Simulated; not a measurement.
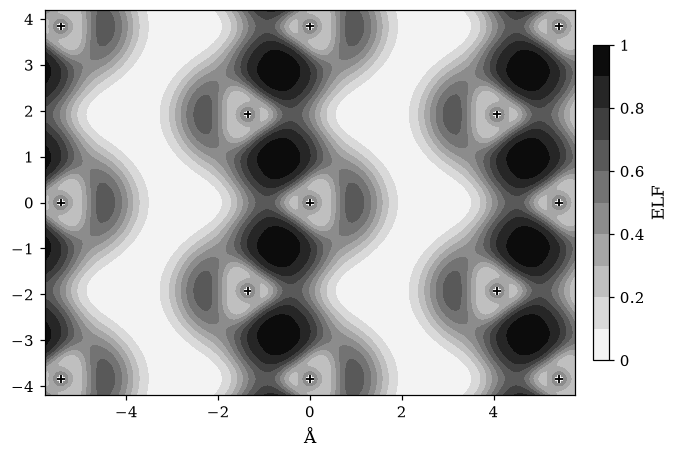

The ELF on a plane through atoms (crosses mark nuclei in the plane).

All numbers below come from DFT LDA, scalar-relativistic, plane waves, PAW.

Candidates:
A. Si (cell charge +0.08, with a compensating background), a = 5.43 Å, b = 5.43 Å, c = 5.43 Å, α = 90.00°, β = 90.00°, γ = 90.00°. Space group Fd-3m; a generated structure, not necessarily the stable one; the program warned that the cutoff is below the recommended one.
B. Mo2C, a = 4.68 Å, b = 5.98 Å, c = 5.15 Å, α = 90.00°, β = 90.00°, γ = 90.00°. Space group Pbcn; computed without spin polarisation.

Which candidate gave the map?

Candidate A: Si on the (110) plane of the conventional cell, which holds Si. Si–Si (2.35 Å): the ELF peaks at about 0.95 between the atoms.

Wall time of the runs: LDA relaxation (2 atoms), 2.6 s; LDA cell relaxation (12 atoms), 4.8 min. They ran on 4 threads of Intel Xeon Platinum 8488C (Sapphire Rapids). Each time covers all that its run computed. The hosts were shared, and the program was a development build.
